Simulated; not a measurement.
**Single-point calculation, with input and output: MoSi2 (part 2 of 2)**

MoSi2 (slab, 12 atoms in the cell); DFT PBE, scalar-relativistic, plane waves, PAW, no spin polarisation; cutoff 420 eV, 11×8×1 k-mesh, Gaussian smearing of 0.1 eV. The structure derives from an entry of the Crystallography Open Database. It belongs to a series of runs on one base structure; here: (1 0 1) slab cut from the bulk.

Geometry of the input (Å; fractional positions):
```
3.2168  0.0000  0.0000
-1.6084  4.2524  0.0000
0.0000  0.0000  25.9136
Si 0.7128  0.4257  0.2894
Si 0.4302  0.8604  0.3273
Mo 0.1431  0.2861  0.3658
Si 0.8559  0.7118  0.4043
Si 0.5733  0.1466  0.4422
Mo 0.2861  0.5723  0.4807
Si 0.9990  0.9979  0.5193
Si 0.7163  0.4327  0.5572
Mo 0.4292  0.8584  0.5957
Si 0.1420  0.2841  0.6342
Si 0.8594  0.7188  0.6721
Mo 0.5723  0.1445  0.7106
```

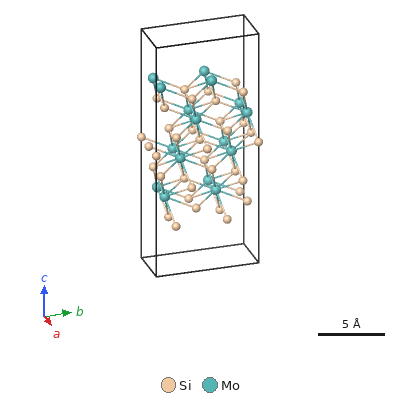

The structure (ball-and-stick view of the 2 × 2 repeat of the cell, with the vacuum cut short, seen slightly off an axis). An atom can appear more than once, as a periodic image.

**Output, continued**
```
--- Forces (eV/Å), atoms counted from 1 ---
  atom   1  Si     0.00112784     0.11098206    -0.28148993
  atom   2  Si     0.00040972     0.10645168    -0.26967239
  atom   3  Mo    -0.00080725    -0.22639553     0.87752344
  atom   4  Si     0.00076784     0.12367897    -0.30850257
  atom   5  Si    -0.00028269    -0.10249215    -0.12211440
  atom   6  Mo    -0.00238984     0.05803894     0.18718251
  atom   7  Si     0.00048339     0.02598133    -0.05208284
  atom   8  Si     0.00120057    -0.07876340     0.08940684
  atom   9  Mo     0.00021473    -0.01840571    -0.29351146
  atom  10  Si     0.00172306     0.13050459     0.90040383
  atom  11  Si     0.00474681    -0.43290685     1.08900322
  atom  12  Mo    -0.00719439     0.30333054    -1.81610055
  max |Σ_I F_I| component: 4.57e-5 eV/Å
--- Stress (GPa, compression-positive) ---
       -2.711824       0.015839      -0.006787
        0.015839      -2.071000      -0.202277
       -0.006787      -0.202277      -0.903516
  P = ⅓ Tr σ = -1.8954 GPa (-18.954 kbar)
--- Band table (eV; the first three rows and the last of 45) ---
  k-point 0: bands = ["-55.8055", "-55.7470", "-55.7176", "-55.6520", "-30.0699", "-29.9920", "-29.8836", "-29.8784", "-29.8327", "-29.8230", "-29.8213", "-29.8091", "-29.8047", "-29.7976", "-29.7710", "-29.7282", "-8.0329", "-7.2528", "-6.1288", "-4.7708", "-3.3396", "-1.9692", "-1.2975", "-0.4150", "0.0998", "0.4383", "0.4765", "0.9934", "1.3588", "1.6323", "1.9915", "2.3434", "2.6070", "2.6737", "2.6797", "2.7897", "3.0314", "3.2176", "3.6069", "4.0386", "4.1028", "4.2887", "4.4377", "4.8379", "4.9671", "5.3315", "6.2639", "6.8956", "7.0413", "7.4041", "7.6166", "8.0212", "8.1341", "8.2564", "8.6082", "8.6706"]
  k-point 1: bands = ["-55.8055", "-55.7469", "-55.7176", "-55.6520", "-30.0697", "-29.9920", "-29.8859", "-29.8786", "-29.8347", "-29.8231", "-29.8217", "-29.8092", "-29.8061", "-29.7978", "-29.7711", "-29.7283", "-7.8952", "-7.1226", "-6.0137", "-4.6969", "-3.3493", "-2.3901", "-1.6378", "-0.8369", "-0.4932", "0.2689", "0.5175", "1.4728", "1.6798", "2.0114", "2.2302", "2.4405", "2.6934", "2.7010", "2.7141", "2.8830", "3.1229", "3.1848", "3.5257", "4.1077", "4.1379", "4.3804", "4.4740", "4.8783", "5.0212", "5.3401", "6.1370", "6.7406", "6.9894", "7.3616", "7.5245", "7.6474", "7.9410", "8.0722", "8.2236", "8.4875"]
  k-point 2: bands = ["-55.8054", "-55.7468", "-55.7175", "-55.6519", "-30.0693", "-29.9922", "-29.8909", "-29.8795", "-29.8393", "-29.8235", "-29.8229", "-29.8096", "-29.8093", "-29.7981", "-29.7712", "-29.7285", "-7.4955", "-6.7487", "-5.6961", "-4.5123", "-3.5703", "-3.2526", "-2.3962", "-1.6025", "-1.0700", "0.1652", "0.8411", "1.5656", "1.9145", "2.2436", "2.6350", "2.7075", "2.7701", "2.9007", "2.9955", "3.0914", "3.2537", "3.2675", "3.6047", "4.0272", "4.2115", "4.5587", "4.7035", "4.9330", "5.1490", "5.3494", "5.7678", "6.3075", "6.7167", "6.9223", "7.1018", "7.3806", "7.6360", "7.7120", "8.2032", "8.5517"]
  k-point 44: bands = ["-55.7905", "-55.7304", "-55.7012", "-55.6356", "-30.0565", "-30.0425", "-30.0362", "-29.9734", "-29.9604", "-29.9574", "-29.8616", "-29.8521", "-29.8116", "-29.7998", "-29.7823", "-29.7718", "-5.1286", "-4.6057", "-4.0202", "-3.6089", "-3.3631", "-2.8494", "-2.0756", "-1.1594", "-0.6471", "-0.4841", "-0.1287", "0.0469", "0.4712", "1.1961", "1.2960", "1.8434", "2.0005", "2.2768", "2.5321", "2.5593", "2.7423", "2.8386", "3.0957", "3.2279", "3.4138", "3.7245", "4.3625", "4.6311", "5.0549", "5.8384", "6.2121", "6.3398", "6.6625", "7.0116", "7.1242", "7.3017", "7.3819", "7.8506", "8.2294", "8.4541"]
```

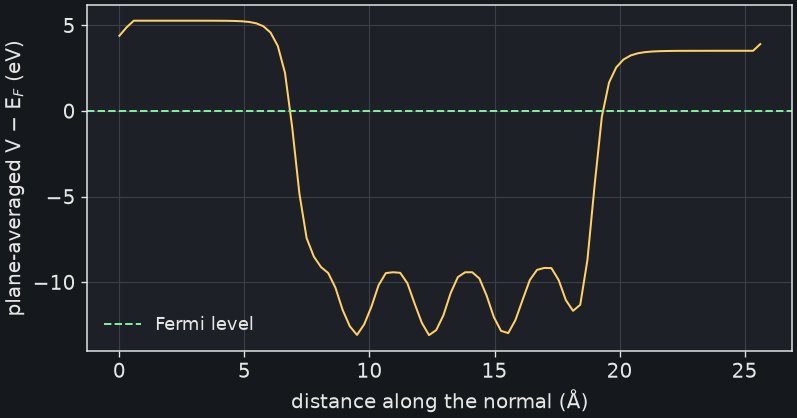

Plane average of the electrostatic potential energy of an electron across the cell, from the Fermi level. The vacuum level lies 3.52 eV above the Fermi level on the upper side and 5.27 eV on the lower.

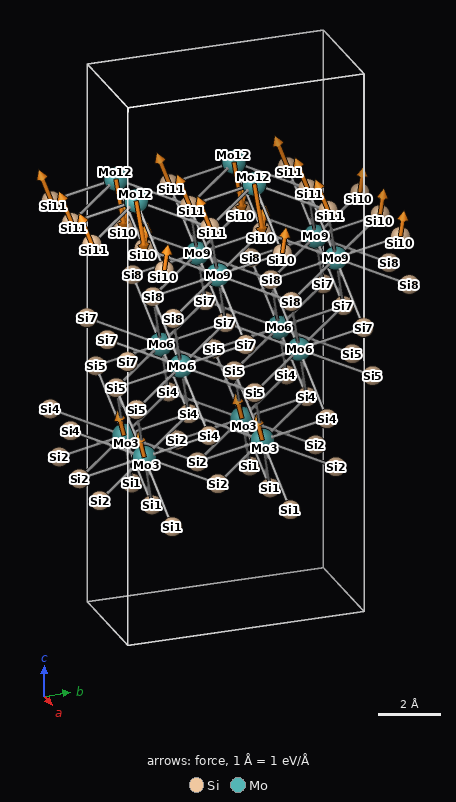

Forces on the atoms as orange arrows (ball-and-stick view of the 2 × 2 repeat of the cell, with the vacuum cut short, seen slightly off an axis; bonded neighbours outside the cell are drawn too; atoms are numbered from 1 in the order of the input); the smallest are left out. The largest act on Mo12 (1.84 eV/Å); Si11 (1.17 eV/Å); Si10 (0.91 eV/Å); Mo3 (0.91 eV/Å). The geometry is not a stationary point of this energy.

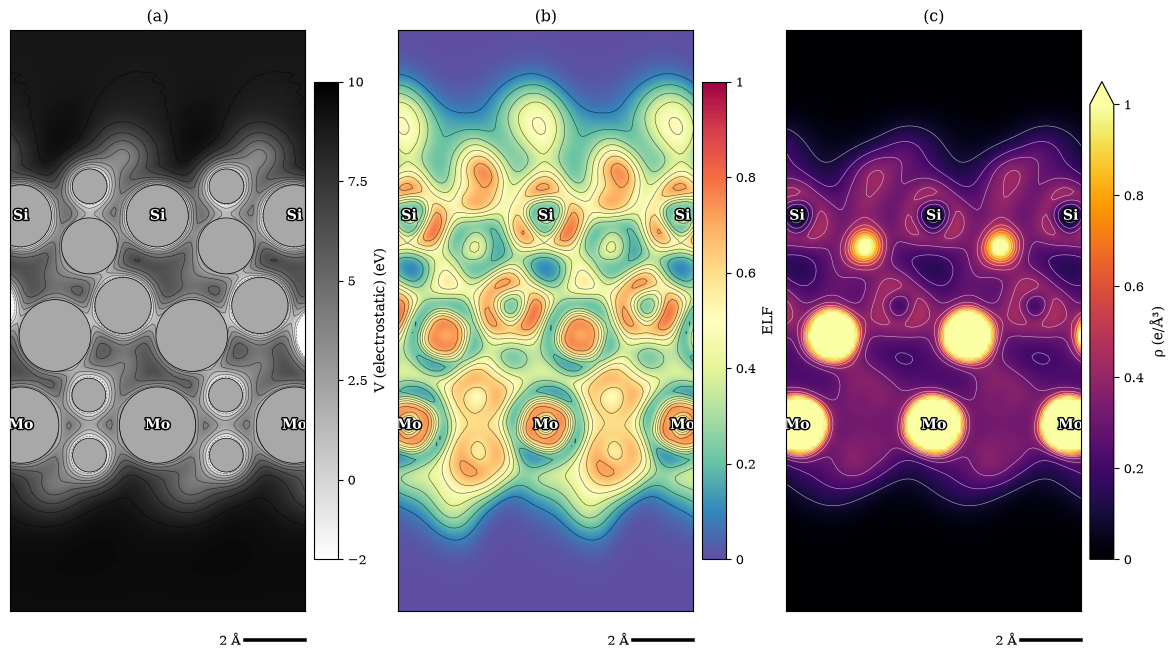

(a) electrostatic potential (local pseudopotential plus Hartree) felt by an electron; (b) ELF; (c) valence electron density on the (100) plane of the calculation cell, a cut from vacuum to vacuum. Grey discs, where drawn, cover atomic cores. Atoms in the plane: Mo and Si. The density dies away to nearly zero in the vacuum. The strong features right at Mo lie inside the PAW spheres (semicore, d or f shells) and say nothing about bonding. In a PAW calculation such maps are meaningful between the atoms, not at the nuclei.

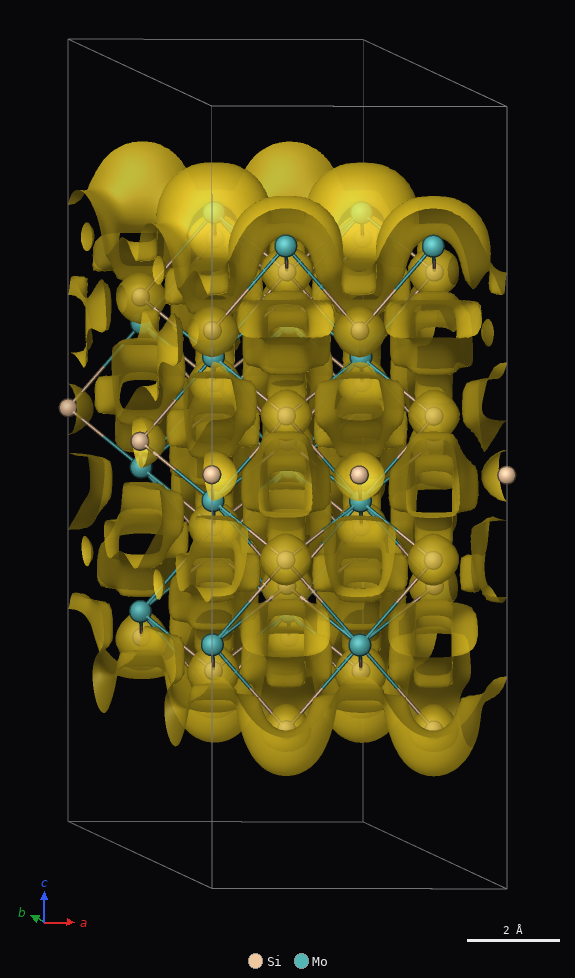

Isosurface of the valence charge density (pseudo) at 0.3 e/Å³ (yellow), seen slightly off an axis. Sticks mark near contacts. At this value the density is joined into sheets; it holds about 80 % of the electrons treated as valence (semicore included). On the grid the lowest density along these lines, outside the cores, is 0.39 e/Å³ (Si–Mo, 2.62 Å).

Run time: the PBE single point behind this (12 atoms in its input) took 1.7 min (wall time) on one thread of virtual AMD Turin (Zen 5), with a peak memory of 0.94 GiB. Launch command: `dft run input.yaml --threads 1 --pin off --max-ram 2560MiB --backend cpu --events-out ev --progress --plain --runs-dir out`. The host was shared, so the time is rough. The program was a development build.
